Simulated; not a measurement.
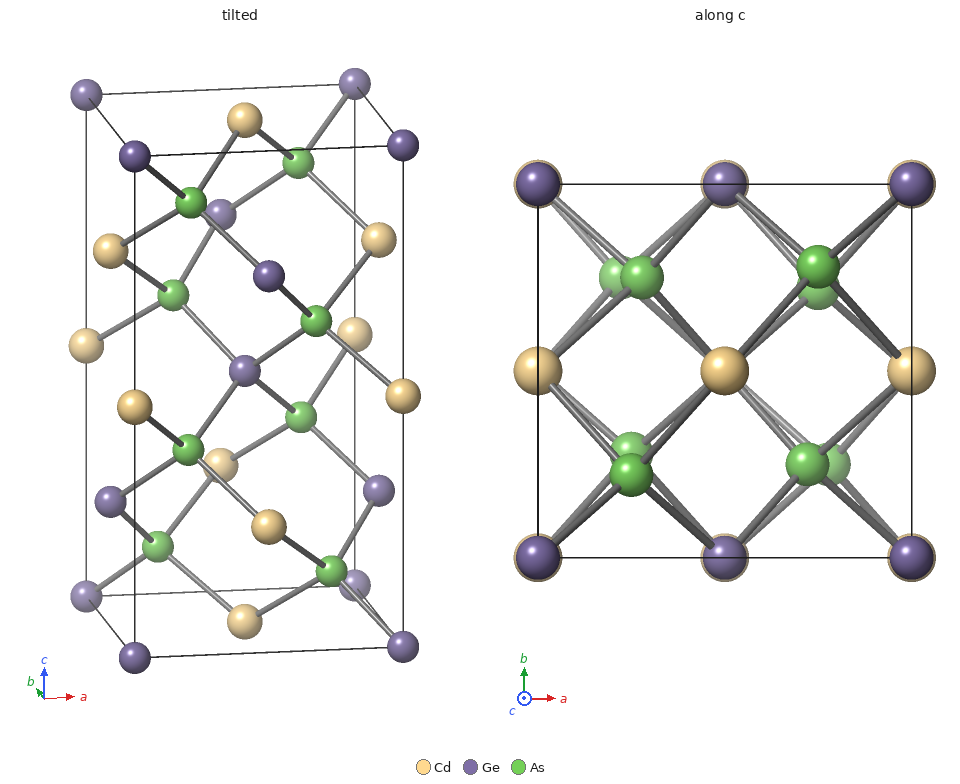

Figure: ball-and-stick view slightly off an axis and along the c axis. The edges of the conventional unit cell are marked. Cell: a = 5.98 Å, b = 5.98 Å, c = 11.30 Å, α = 90.00°, β = 90.00°, γ = 90.00°.

Origin of the cell: a structure listed in the Materials Project. Earlier steps of the study may have refined or changed the cell and positions. It went into a calculation with the program.

Q: What can be read from this drawing?

A: The formula is CdGeAs2. The structure has I-42d (No. 122) symmetry and a body-centred tetragonal lattice. In terms of structure types, this is chalcopyrite. With Z = 4, the cell contains 4 Cd, 4 Ge, 8 As. Each Cd has four As in a distorted tetrahedral arrangement at about 2.6 Å. Each Ge has four As in a tetrahedral arrangement at about 2.4 Å. Each As atom has two Cd and two Ge in a distorted tetrahedral arrangement (about 2.6 Å to Cd, 2.4 Å to Ge) around it. The bonds build a three-dimensional framework.

Electronic-structure method: DFT r2SCAN, scalar-relativistic, plane waves, PAW. Parameters: a basis cut at 500 eV, k-points about 0.19 Å⁻¹ apart, Gaussian smearing of 0.01 eV, no spin polarisation.

Q: Metal or not?

A: A semiconductor at this level, with a gap of 0.10 eV, direct.

Q: How are the electrons shared out in a Bader analysis?

A: Cd +0.56 e; Ge +0.54 e; As -0.55 e.

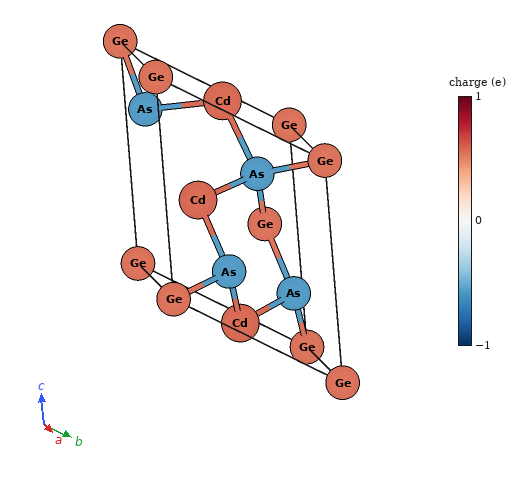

The atoms coloured by those charges. The run's cell of 8 atoms is drawn in a reduced setting, so axes and origin can differ from the first picture.

Q: Do the forces and the stress vanish for this geometry?

A: Yes. All forces vanish to within 0.01 eV/Å. The pressure is 0.0 GPa, close to zero.

Time and hardware: the r2SCAN single point behind this (8 atoms in its input) took 10 min of wall time on 2 threads of Arm Neoverse V1, with a peak memory of 2.6 GiB. The command was `dft run input.yaml --threads 2 --pin off --max-ram 5120MiB --backend cpu --events-out ev --progress --plain --runs-dir out`. The host was shared, and the program was a development build.
